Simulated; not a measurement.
**Al$_{3}$GaN$_{4}$: one change and its effect**

System: Al$_{3}$GaN$_{4}$ (Pm, 8 atoms in the cell).
Method of run 1: DFT r2SCAN, scalar-relativistic, plane waves, PAW, no spin polarisation.

The structure derives from a Materials Project entry. Text and figures count atoms from 1; the logs count them from 0 in places.

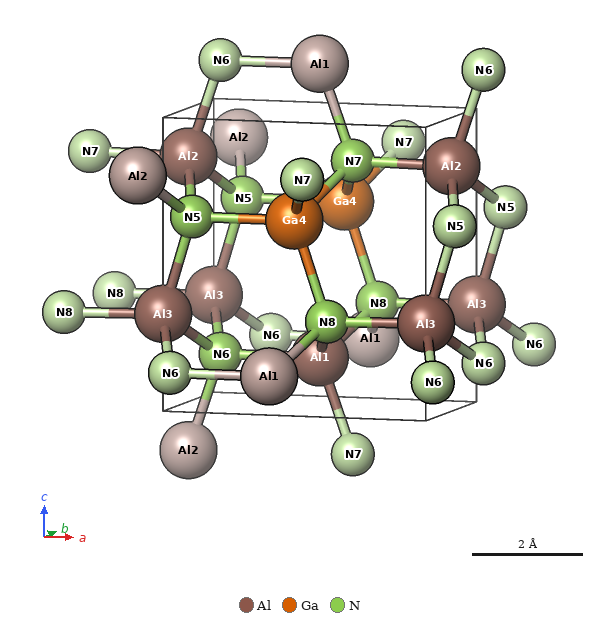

**Figure 1.** The starting structure (ball-and-stick view of the cell of the calculation, seen slightly off an axis; neighbours outside the cell are drawn fainter; atoms are numbered from 1 in the order of the input). Near neighbours in the crystal (not all of them lie inside the picture): Al has 4 N at 1.87 to 1.90 Å; Ga has 4 N at 1.93 to 1.96 Å; N has 3 Al at 1.89 to 1.90 Å and 1 Ga at 1.95 to 1.96 Å; N has 4 Al at 1.90 Å; N has 2 Al at 1.87 to 1.89 Å and 2 Ga at 1.93 Å.

### The input, run 1
```yaml
crystal:
  lattice:
    - [5.0376935905, 0.0, 0.0]
    - [0.0, 3.12543778, 0.0]
    - [-0.0033559659, 0.0, 5.4111720837]
  atoms:
    - { symbol: Al, position: [0.50009873, 0.5, 0.16728039] }
    - { symbol: Al, position: [0.00076357, 0.5, 0.83496431] }
    - { symbol: Al, position: [0.00088655, 0.0, 0.3315828] }
    - { symbol: Ga, position: [0.49971489, 0.0, 0.66616374] }
    - { symbol: "N", position: [0.11013543, 0.0, 0.66629554] }
    - { symbol: "N", position: [0.12258652, 0.5, 0.16717386] }
    - { symbol: "N", position: [0.62590355, 0.5, 0.84127752] }
    - { symbol: "N", position: [0.62350976, 0.0, 0.32526284] }
basis:
  ecutwfc: 500
kpoints:
  mp_grid: { grid: [6, 8, 4] }
hamiltonian:
  xc: r2scan
scf:
  occupations: { method: gaussian, width: 0.02 }
output:
  forces: true
  stress: true
  eigenvalues: true
relax:
  adjacent_minimum: "off"
  f_tol: 0.01
  max_steps: 60
  cell: { stress_tol: 0.05 }
```

Launched with:
```bash
dft run input.yaml --threads 2 --pin off --max-ram 5120MiB --backend cpu --events-out ev --progress --plain --runs-dir out
```

Hardware: 2 threads of Intel Xeon @ 2.70GHz, 189 GiB of memory available, shared host.

### Output, shortened to warnings, some set-up lines, iterations and results (run 1)
```
Basis set: ecut = 500 eV, 2167 PW (Γ), exchange–correlation on 160×96×160 points (64 copies of the dense FFT grid, shifted against one another)
Symmetry: 2 space group operations
k-points: 70 of 192 (time reversal used)
Initial density: superposition of atomic densities (neutral atoms: chi_scale 0, normalization atom), corrected by the library's trained network
[...]
SCF iter   1: F=—  HF=-6961.568641 eV  |F-HF|=—  |Δ(HF+E_count)|=         —  Δρ=8.37e-3  dr2=4.39e-2  dr2_τ=5.62e-1  ethr=1.77e-3  ⟨swp⟩=6.9  Hψ=10475  notcnv=0  defer=6
SCF iter   2: F=—  HF=-6961.812973 eV  |F-HF|=—  |Δ(HF+E_count)|=   2.44e-1  Δρ=5.16e-3  dr2=1.81e-2  dr2_τ=3.49e-4  ethr=1.05e-4  ⟨swp⟩=3.0  Hψ=4726  notcnv=0  defer=227
SCF iter   3: F=—  HF=-6961.810559 eV  |F-HF|=—  |Δ(HF+E_count)|=   2.41e-3  Δρ=2.59e-3  dr2=2.80e-3  dr2_τ=2.94e-4  ethr=4.30e-5  ⟨swp⟩=2.0  Hψ=3328  notcnv=0  defer=227
SCF iter   4: F=—  HF=-6961.809853 eV  |F-HF|=—  |Δ(HF+E_count)|=   7.06e-4  Δρ=3.47e-4  dr2=8.12e-5  dr2_τ=3.49e-5  ethr=6.66e-6  ⟨swp⟩=2.0  Hψ=3545  notcnv=0  defer=227
SCF iter   5: F=—  HF=-6961.809866 eV  |F-HF|=—  |Δ(HF+E_count)|=   1.32e-5  Δρ=1.30e-4  dr2=1.22e-5  dr2_τ=1.07e-6  ethr=1.93e-7  ⟨swp⟩=2.8  Hψ=3378  notcnv=0  defer=227
[... 19 lines ...]
SCF iter   3: F=—  HF=-6961.810304 eV  |F-HF|=—  |Δ(HF+E_count)|=   7.77e-9  Δρ=2.32e-6  dr2=3.45e-9  dr2_τ=1.28e-10  ethr=4.73e-11  ⟨swp⟩=2.7  Hψ=3703  notcnv=0
SCF iter   4: F=—  HF=-6961.810304 eV  |F-HF|=—  |Δ(HF+E_count)|=  4.31e-10  Δρ=3.91e-7  dr2=1.02e-10  dr2_τ=4.92e-12  ethr=8.21e-12  ⟨swp⟩=2.0  Hψ=3460  notcnv=0
SCF iter   5: F=-6961.810304 eV  HF=-6961.810304 eV  |F-HF|=6.37e-12  |Δ(HF+E_count)|=  5.00e-11  Δρ=1.37e-7  dr2=1.58e-11  dr2_τ=2.69e-12  ethr=1.00e-12  ⟨swp⟩=4.3  Hψ=6414  …
SCF 4 converged in 5 iterations: F = -6961.810304 eV  dr2 = 1.58e-11
relax step   4: F+E_penalty+E_count = -6961.81030426 eV  Δ(F+E_penalty+E_count) = +7.822e-6 eV  max|allowed force component| = 3.399e-3 eV/Å  Δτ_max = 0.0000 Å  P = +0.007 …
basis re-selected at this cell: Δ(F+E_penalty+E_count) = +7.822e-6 eV, ΔP = +0.000 GPa vs the last step (what re-selecting the basis moved, of the pressure what is left beyond the Pulay correction that the steps carried, after the strain that the cell walked since its last selection, with what the …
SCF converged after 5 iterations
Free energy (F): -6961.810304 eV
Harris-Foulkes:  -6961.810304 eV  (|F-HF|=6.37e-12)
Internal energy: -6961.810304 eV  (E = F + TS)
E sigma→0 (E₀):  -6961.810304 eV
Fermi energy:    9.637937 eV
--- Per-component energies (eV) ---
  E_band       = 6.918238
  E_kinetic    = 729.067319
  E_local      = -3170.445831  (includes V_loc(G=0)·N_el)
  E_nonlocal   = 639.341461
  E_hartree    = 1403.156989
  E_xc         = -418.478469
  E_vxc        = -501.327003  (∫ρ·V_xc dr)
  E_paw        = -3944.800026  (= ΣΔE_a)
  E_vpaw       = -523.074578  (= ΣTr[D̂ρ^β])
  E_aug_tail   = 0.000026  (compensation charges beyond the density's cutoff)
  E_vtau       = 27.042863  (kinetic-family band-sum trace: ∫τ·v_τ [+ j·A + Jᵃ·Aᵃ] dr)
  E_ewald      = -2198.700121
  E_core_change = -0.951652  (= ΣΔE_core)
  E_smearing   = -0.000000  (= −TS)
  E_closure    = -0.000000  (closes the sum)
  Σ components = -6961.810304   (vs F -6961.810304, Δ=0.00e0)
--- Forces (eV/Å), atoms counted from 1 ---
  atom   1  Al     0.00344086     0.00000000     0.00230573
  atom   2  Al     0.00126014     0.00000000     0.00262020
  atom   3  Al     0.00072264     0.00000000    -0.00211076
  atom   4  Ga     0.00018515     0.00000000    -0.00063775
  atom   5  N     -0.00164688     0.00000000     0.00013552
  atom   6  N     -0.00228103     0.00000000    -0.00088613
  atom   7  N     -0.00122386    -0.00000000    -0.00038477
  atom   8  N     -0.00012071    -0.00000000    -0.00103055
  max |Σ_I F_I| component: 3.36e-4 eV/Å
--- Stress (GPa, compression-positive) ---
        0.018316       0.000000      -0.004295
        0.000000       0.000784       0.000000
       -0.004253       0.000000       0.002520
  P = ⅓ Tr σ = 0.0072 GPa (0.072 kbar)
--- Relaxed structure (3 steps of the walk, 3 accepted, 1 SCFs on fresh bases) ---
  F+E_penalty+E_count = -6961.81030426 eV   max|allowed force component| = 3.399e-3 eV/Å   (the final SCF, on the basis selected at the relaxed cell)
  cell:  # Å, volume = 85.1799 Å³
[...]
```

Run 2 used a changed input.

### The two runs side by side

| quantity | run 1 | run 2 |
| --- | --- | --- |
| outcome | converged | converged |
| free energy per atom (eV) | −870.2263 | −869.8216 |
| gap on the mesh (eV) | 4.15 | 4.14 |
| pressure (GPa) | 0.01 | 0.01 |
| volume per atom (Å³) | 10.65 | 10.60 |
| largest force (eV/Å) | 0.004 | 0.004 |
| SCF iterations | 21 | 21 |
| irreducible k-points | 70 | 70 |
| wall time (shared host) | 76 s | 2 min |

What was changed in the input?

The change (lines with − go, lines with + come):
```diff
+  dispersion: rvv10
```

The total energies belong to different models, so their difference says nothing on which is more stable or more accurate. The volume per atom goes from 10.65 to 10.60 Å³. The number of SCF iterations is the same. On the same kind of shared host run 2 took about 1.6 times as long.

### Output, shortened to warnings, some set-up lines, iterations and results (run 2)
```
Basis set: ecut = 500 eV, 2167 PW (Γ), exchange–correlation on 180×108×180 points (64 copies of the dense FFT grid, shifted against one another)
Symmetry: 2 space group operations
k-points: 70 of 192 (time reversal used)
Initial density: superposition of atomic densities (neutral atoms: chi_scale 0, normalization atom), corrected by the library's trained network
[...]
SCF iter   1: F=—  HF=-6958.329126 eV  |F-HF|=—  |Δ(HF+E_count)|=         —  Δρ=7.70e-3  dr2=3.15e-2  dr2_τ=5.42e-1  ethr=1.77e-3  ⟨swp⟩=7.0  Hψ=10453  notcnv=0  defer=6
SCF iter   2: F=—  HF=-6958.574530 eV  |F-HF|=—  |Δ(HF+E_count)|=   2.45e-1  Δρ=4.91e-3  dr2=1.61e-2  dr2_τ=3.53e-4  ethr=7.50e-5  ⟨swp⟩=3.0  Hψ=4726  notcnv=0  defer=227
SCF iter   3: F=—  HF=-6958.571739 eV  |F-HF|=—  |Δ(HF+E_count)|=   2.79e-3  Δρ=2.61e-3  dr2=2.98e-3  dr2_τ=2.27e-4  ethr=3.83e-5  ⟨swp⟩=2.8  Hψ=3451  notcnv=0  defer=227
SCF iter   4: F=—  HF=-6958.571267 eV  |F-HF|=—  |Δ(HF+E_count)|=   4.72e-4  Δρ=2.83e-4  dr2=5.82e-5  dr2_τ=2.95e-5  ethr=7.10e-6  ⟨swp⟩=2.8  Hψ=3498  notcnv=0  defer=227
SCF iter   5: F=—  HF=-6958.571270 eV  |F-HF|=—  |Δ(HF+E_count)|=   3.23e-6  Δρ=1.54e-4  dr2=1.46e-5  dr2_τ=1.97e-6  ethr=1.38e-7  ⟨swp⟩=2.0  Hψ=3270  notcnv=0  defer=227
[... 19 lines ...]
SCF iter   3: F=—  HF=-6958.572793 eV  |F-HF|=—  |Δ(HF+E_count)|=   1.03e-8  Δρ=5.39e-6  dr2=1.59e-8  dr2_τ=9.55e-10  ethr=8.92e-11  ⟨swp⟩=2.0  Hψ=2378  notcnv=0
SCF iter   4: F=—  HF=-6958.572793 eV  |F-HF|=—  |Δ(HF+E_count)|=   5.23e-9  Δρ=1.10e-6  dr2=9.17e-10  dr2_τ=1.82e-10  ethr=3.79e-11  ⟨swp⟩=2.9  Hψ=3585  notcnv=0
SCF iter   5: F=-6958.572793 eV  HF=-6958.572793 eV  |F-HF|=1.91e-11  |Δ(HF+E_count)|=  3.45e-10  Δρ=3.23e-7  dr2=5.09e-11  dr2_τ=9.01e-12  ethr=1.00e-12  ⟨swp⟩=2.7  Hψ=7766  …
SCF 4 converged in 5 iterations: F = -6958.572793 eV  dr2 = 5.09e-11
relax step   4: F+E_penalty+E_count = -6958.57279260 eV  Δ(F+E_penalty+E_count) = +1.334e-4 eV  max|allowed force component| = 3.606e-3 eV/Å  Δτ_max = 0.0000 Å  P = +0.006 …
basis re-selected at this cell: Δ(F+E_penalty+E_count) = +1.334e-4 eV, ΔP = +0.001 GPa vs the last step (what re-selecting the basis moved, of the pressure what is left beyond the Pulay correction that the steps carried, after the strain that the cell walked since its last selection, with what the …
SCF converged after 5 iterations
Free energy (F): -6958.572793 eV
Harris-Foulkes:  -6958.572793 eV  (|F-HF|=1.91e-11)
Internal energy: -6958.572793 eV  (E = F + TS)
E sigma→0 (E₀):  -6958.572793 eV
Fermi energy:    9.676248 eV
--- Per-component energies (eV) ---
  E_band       = 8.314251
  E_kinetic    = 729.225566
  E_local      = -3165.420840  (includes V_loc(G=0)·N_el)
  E_nonlocal   = 639.273845
  E_hartree    = 1400.973239
  E_xc         = -415.336923
  E_vxc        = -500.843919  (∫ρ·V_xc dr)
  E_paw        = -3944.711806  (= ΣΔE_a)
  E_vpaw       = -522.903031  (= ΣTr[D̂ρ^β])
  E_aug_tail   = 0.000037  (compensation charges beyond the density's cutoff)
  E_vtau       = 27.036301  (kinetic-family band-sum trace: ∫τ·v_τ [+ j·A + Jᵃ·Aᵃ] dr)
  E_ewald      = -2201.624258
  E_core_change = -0.951652  (= ΣΔE_core)
  E_smearing   = -0.000000  (= −TS)
  E_closure    = 0.000000  (closes the sum)
  Σ components = -6958.572793   (vs F -6958.572793, Δ=0.00e0)
--- Forces (eV/Å), atoms counted from 1 ---
  atom   1  Al     0.00358382     0.00000000     0.00239994
  atom   2  Al     0.00121167     0.00000000     0.00267761
  atom   3  Al     0.00079836     0.00000000    -0.00222973
  atom   4  Ga     0.00075374     0.00000000    -0.00056004
  atom   5  N     -0.00199556     0.00000000     0.00007617
  atom   6  N     -0.00210058     0.00000000    -0.00087860
  atom   7  N     -0.00189884    -0.00000000    -0.00019953
  atom   8  N     -0.00053043    -0.00000000    -0.00129608
  max |Σ_I F_I| component: 1.78e-4 eV/Å
--- Stress (GPa, compression-positive) ---
        0.019644       0.000000      -0.005808
        0.000000      -0.001471       0.000000
       -0.005768       0.000000      -0.001558
  P = ⅓ Tr σ = 0.0055 GPa (0.055 kbar)
--- Relaxed structure (3 steps of the walk, 3 accepted, 1 SCFs on fresh bases) ---
  F+E_penalty+E_count = -6958.57279260 eV   max|allowed force component| = 3.606e-3 eV/Å   (the final SCF, on the basis selected at the relaxed cell)
  cell:  # Å, volume = 84.8299 Å³
[...]
```
